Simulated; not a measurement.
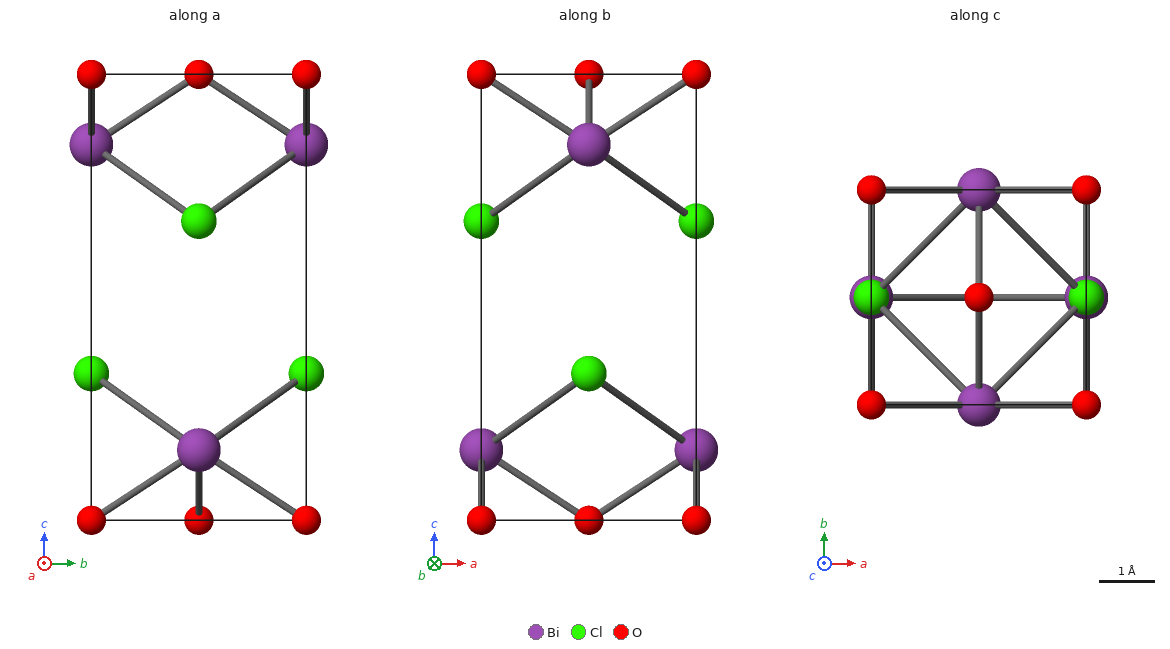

The crystal in a ball-and-stick representation, seen along the a axis, along the b axis and along the c axis. Thin lines show the conventional unit cell, with boundary atoms drawn in all their periodic places.

The composition is BiClO.

Give the prototype.

PbFCl type.

Does the bonding give isolated units, chains, sheets or a framework?

The contacts within bonding distance build BiClO layers parallel to (001).

The cell started as a structure as deposited in the Crystallography Open Database. Earlier steps of the study may have refined or changed the cell and positions. The program was used for an electronic-structure calculation on it.

Timing: the run behind this (3 SCF iterations) took 2.7 min of wall time on one thread of Intel Xeon at 2.5 GHz (Skylake/Cascade Lake). Shared host; development build.
